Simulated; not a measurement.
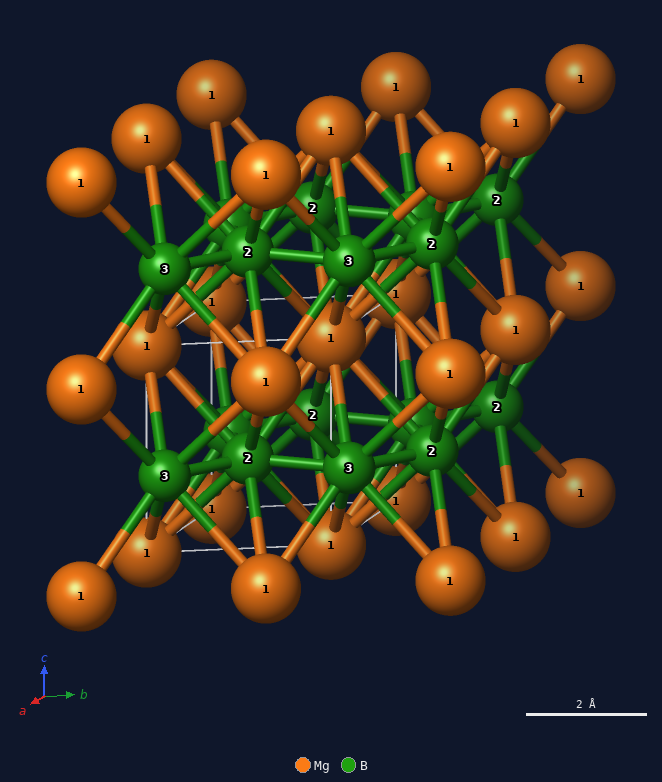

*The input geometry (ball-and-stick view of the cell of the calculation, repeated 2 × 2 × 2, seen slightly off an axis; atoms are numbered from 1 in the order of the input).*

Near neighbours in the crystal (not all of them lie inside the picture): Mg has 12 B at 2.54 Å; B has 3 B at 1.80 Å and 6 Mg at 2.54 Å.

## Field-gradient calculation of MgB₂

The run: field-gradient calculation of MgB₂ (P6/mmm, 3 atoms in the cell). Method and program: DFT, PBE, all-electron PAW with datasets made for the crystal, scalar-relativistic, no spin polarisation.

The structure derives from an entry of the Crystallography Open Database. Its volume is 1.04 times that of the source entry. It belongs to a series of runs on one base structure; here: volume scaled by 1.04, crystal datasets. Figures and captions count atoms from 1; the log counts them from 0 in places.

### Input file
```yaml
crystal:
  lattice:
    - [3.1255974756, 0.0, 0.0]
    - [-1.5627987378, 2.7068468159, 0.0]
    - [0.0, 0.0, 3.5693605797]
  atoms:
    - { symbol: Mg, position: [0.0, 0.0, 0.0] }
    - { symbol: B, position: [0.3333333333, 0.6666666667, 0.5] }
    - { symbol: B, position: [0.6666666667, 0.3333333333, 0.5] }
kpoints:
  mp_grid: { grid: [12, 12, 9] }
scf:
  occupations: { method: fermi_dirac, width: 0.05 }
hamiltonian:
  xc: pbe
  pseudopotentials: { kind: all_electron, datasets: crystal }
output:
  forces: true
  stress: true
  eigenvalues: true
  efg: { contact_densities: true }
```

Machine: 1 thread of Arm Neoverse V1, 24 GiB of memory available, shared host.

Launched with:
```bash
dft run input.yaml --threads 1 --pin off --max-ram 6144MiB --backend cpu --events-out ev --progress --plain --runs-dir out
```

### Log
```
hamiltonian.pseudopotentials.datasets: crystal makes datasets for this crystal and solves the spheres of its atoms anew in each pass: cutoff 320.0 eV, the density's 1280.0 eV; recipe 619858dc4b0a.33, for an error of 0.50 meV an atom under PBE, 1.5 meV for the cell; an energy difference from a run of another recipe may be off by several times the error for the cell, under r2SCAN by more, where some 0.1 meV an atom stays at smaller errors; B in spheres of 0.900 Å, 3 of its electrons in bands; Mg in spheres of 1.376 Å, 2 of its electrons in bands, 8 on its site; only band paths and densities of states list, in semicore columns, the levels of the semicore shells that are solved separately: 2s of Mg, 2p of Mg
Engine: dft, aarch64-unknown-linux-gnu
Pseudopotentials: kind: all_electron
Pseudopotential: Mg, paw, valence charge 10, recommended cutoff 320 eV (normal), crystal/all_electron/pbe/scalar/gaussian/Mg, Koelling and Harmon's equation, gaussian nucleus
Pseudopotential: B, paw, valence charge 3, recommended cutoff 320 eV (normal), crystal/all_electron/pbe/scalar/gaussian/B, Koelling and Harmon's equation, gaussian nucleus
Functional definition: PBE
  parameter kappa = 0.804
  parameter beta = 0.06672455060314922
  exchange = pbe_x(kappa = kappa, mu = beta*pi^2/3)
  correlation = pbe_c(beta = beta)
Crystal: 3 atoms, lattice volume = 30.199 Å³
Basis set: ecut = 320 eV, 401 PW (Γ), exchange–correlation on 40×40×48 points (8 copies of the dense FFT grid, shifted against one another)
Bands: 8, of which v1, the nominal top of the filled ones, is band 4 counted from 1 (3 counted from 0)
Symmetry: 24 space group operations
Space group: P6/mmm (ITA 191), of the structure as read, at distance tolerance 3.1e-5 Å
k-points: 95 of 1296
Non-local potential: Mg, projectors of the file, l = 0: 1, l = 1: 1
Non-local potential: B, projectors of the file, l = 0: 1, l = 1: 1
PAW form: soft (Blöchl's): semilocal exchange-correlation on the pseudo side does not see the compensation charge
PAW one-centre angular grid: Mg, 110 points (default); XC on its mesh's 2015 points in the sphere
PAW one-centre angular grid: B, 110 points (default); XC on its mesh's 1941 points in the sphere
Initial density: superposition of atomic densities (neutral atoms: chi_scale 0, normalization atom)
Initial wavefunctions: pseudopotential atomic-orbital guess
Functional: x = pbe(κ = 0.804, μ = 0.2195149727645171), c = pbe(β = 0.06672455060314922)
iter 1 solved again at ethr=4.87e-2 eV; its pass at ethr=1.00e-1 eV (dr2=3.90e0 eV) is discarded
SCF iter   1: F=—  HF=-6805.398537 eV  |F-HF|=—  |Δ(HF+E_count)|=         —  Δρ=8.59e-2  dr2=4.01e0  ethr=4.87e-2  ⟨swp⟩=2.1  Hψ=4343  notcnv=0
preconditioner: auto → none  [metal: Δε(μ)=0.034 eV  Ē_g=11.452 eV  σ=0.050 eV  W_gap=0.17  n_scr=2 (ndim 8)  ℏωp=19.1 eV  f_vac=0.000  D(μ)=0.49/eV (n_scr^D=0)  sad-step TF]
SCF iter   2: F=—  HF=-6804.615554 eV  |F-HF|=—  |Δ(HF+E_count)|=   7.83e-1  Δρ=5.03e-2  dr2=1.49e0  ethr=4.87e-2  ⟨swp⟩=2.1  Hψ=1526  notcnv=0  defer=3
SCF iter   3: F=—  HF=-6804.190814 eV  |F-HF|=—  |Δ(HF+E_count)|=   4.25e-1  Δρ=1.75e-2  dr2=1.50e-1  ethr=1.86e-2  ⟨swp⟩=3.3  Hψ=2212  notcnv=0  defer=6
iter 4 solved again at ethr=1.83e-5 eV; its pass at ethr=1.87e-3 eV (dr2=1.46e-3 eV) is discarded
SCF iter   4: F=—  HF=-6804.137372 eV  |F-HF|=—  |Δ(HF+E_count)|=   5.34e-2  Δρ=2.26e-3  dr2=1.35e-3  ethr=1.83e-5  ⟨swp⟩=2.8  Hψ=3574  notcnv=0  defer=4
SCF iter   5: F=—  HF=-6804.136558 eV  |F-HF|=—  |Δ(HF+E_count)|=   8.15e-4  Δρ=5.37e-4  dr2=1.25e-4  ethr=1.69e-5  ⟨swp⟩=2.4  Hψ=1720  notcnv=0  defer=4
SCF iter   6: F=—  HF=-6804.136478 eV  |F-HF|=—  |Δ(HF+E_count)|=   7.96e-5  Δρ=1.32e-4  dr2=8.50e-6  ethr=1.57e-6  ⟨swp⟩=2.0  Hψ=1159  notcnv=0  defer=3
iter 7 closing phase opened: the close's accurate solve read dr2=9.61e-8 eV against 9.38e-8 eV; the close is withheld, and while its budget lasts the loop goes on, solving accurately
SCF iter   7: F=-6804.136483 eV  HF=-6804.136483 eV  |F-HF|=2.81e-8  |Δ(HF+E_count)|=   4.55e-6  Δρ=2.20e-5  dr2=9.37e-8  ethr=1.06e-7  ⟨swp⟩=2.9  Hψ=3053  notcnv=0  defer=1
SCF iter   8: F=—  HF=-6804.136483 eV  |F-HF|=—  |Δ(HF+E_count)|=   6.52e-9  Δρ=2.22e-5  dr2=9.60e-8  ethr=1.00e-12  ⟨swp⟩=1.7  Hψ=888  notcnv=0
SCF iter   9: F=-6804.136483 eV  HF=-6804.136483 eV  |F-HF|=1.74e-10  |Δ(HF+E_count)|=   2.46e-8  Δρ=2.26e-6  dr2=8.88e-10  ethr=1.00e-12  ⟨swp⟩=4.0  Hψ=1741  notcnv=0
SCF 1 converged in 9 iterations: F = -6804.136479 eV  dr2 = 8.88e-10
  Residual-converged pass: the last iteration was solved by the pass's rule, and is the pass (adopted: true)  max |occ|·‖R‖ = 6.1e-6 eV (tolerance 6.5e-6 eV)  dr2=8.88e-10  dr2_onsite=8.51e-10
  greatest PAW one-centre occupation: 0.278 electrons in one spin orbital (limit 2), on the B atom at site 2 (counted from 0), in its partial waves of l = 0
SCF converged after 9 iterations
Free energy (F): -6804.136479 eV
Harris-Foulkes:  -6804.136479 eV  (|F-HF|=1.74e-10)
Internal energy: -6804.132160 eV  (E = F + TS)
E sigma→0 (E₀):  -6804.134319 eV
Entropy (-TS):   -0.004319 eV (-1.440 meV/atom)
Past the cutoff: the bands carry plane waves up to 1.75 times it, of which those up to 1.5 times it add -0.000273 eV an atom, each by itself; the spheres take 0.000150 eV an atom off the energy for waves past 1.75 times it
By the cutoff:   a pressure is off by up to 0.008 GPa (1.2 times the spheres' own share and the shells' term, over an atom's volume, and 0.004 GPa: a bound that held against runs at twice the plane waves)
Past the cutoffs: a stress includes 0.0028 GPa for waves and charges beyond them, in addition to the slope of what the spheres take
In the spheres:  the bands' charges fall short by 1.8e-6 e at most (sound up to 1e-3), those of shells solved beside the bands by 3.0e-8 e (sound up to 5e-4)
Fermi energy:    8.712718 eV
--- Per-component energies (eV) ---
  E_band       = 31.391492
  E_kinetic    = 97.957098
  E_local      = -493.157897  (includes V_loc(G=0)·N_el)
  E_nonlocal   = 11.797817
  E_hartree    = 278.916895
  E_xc         = -74.617908
  E_vxc        = -93.628042  (∫ρ·V_xc dr)
  E_paw        = -7802.271640  (= ΣΔE_a)
  E_vpaw       = -2218.464599  (= ΣTr[D̂ρ^β])
  E_ewald      = -991.809267
  E_smearing   = -0.004319  (= −TS)
  E_closure    = 2169.052742  (closes the sum)
  Σ components = -6804.136479   (vs F -6804.136479, Δ=0.00e0)
  The terms above E_closure are by the made datasets' own strengths, without shells solved beside the bands.
--- Forces (eV/Å), atoms counted from 1 ---
  atom   1  Mg     0.00000000     0.00000000     0.00000000
  atom   2  B      0.00000000    -0.00000000     0.00000000
  atom   3  B      0.00000000     0.00000000     0.00000000
  max |Σ_I F_I| component: 9.25e-18 eV/Å
--- Stress (GPa, compression-positive) ---
       -7.467503      -0.000000       0.000000
       -0.000000      -7.467503       0.000000
        0.000000       0.000000      -4.570208
  P = ⅓ Tr σ = -6.5017 GPa (-65.017 kbar)
  It holds what live shells' own plane waves past their cutoff add
--- PAW observables at the nuclei: V_zz in 10²¹ V/m², potentials from the cell's mean, atoms counted from 1 ---
  atom   1  Mg V_zz =    -0.255260   η = 0.0000   by run symmetry: allowed
            electrostatic potential = -1102.626746 V   contact ρ = 7801.606408 e/Å³
  atom   2  B  V_zz =    +1.729498   η = 0.0000   by run symmetry: allowed
            electrostatic potential = -325.283542 V   contact ρ = 486.555678 e/Å³
  atom   3  B  V_zz =    +1.729498   η = 0.0000   by run symmetry: allowed
            electrostatic potential = -325.283542 V   contact ρ = 486.555678 e/Å³
--- Band table (eV; the first three rows and the last of 95) ---
  k-point 0: bands = ["-3.4261", "5.9042", "9.0749", "9.0749", "10.3160", "14.8795"]
  k-point 1: bands = ["-3.3236", "5.1190", "9.1136", "9.1136", "11.3448", "14.9166"]
  k-point 2: bands = ["-3.0321", "3.7193", "9.2146", "9.2146", "13.4688", "15.0148"]
  k-point 94: bands = ["2.4034", "2.4034", "3.7090", "6.9145", "6.9145", "12.2098"]
```

### Key numbers

```csv
quantity,value
outcome,converged
space group (tolerance 0.01 Å),P6/mmm (191)
electrons in bands,8
free energy,−6804.1365 eV
Fermi energy,8.713 eV
pressure,−6.50 GPa
field gradient V_zz (10²¹ V/m²),"Mg −0.26, B 1.73, B 1.73"
largest force (length of the vector),under 0.001 eV/Å
wall time,9.6 s
peak memory,0.41 GiB
```

The cell is under a tension of 6.5 GPa at this level, so it is not at its volume of zero pressure.
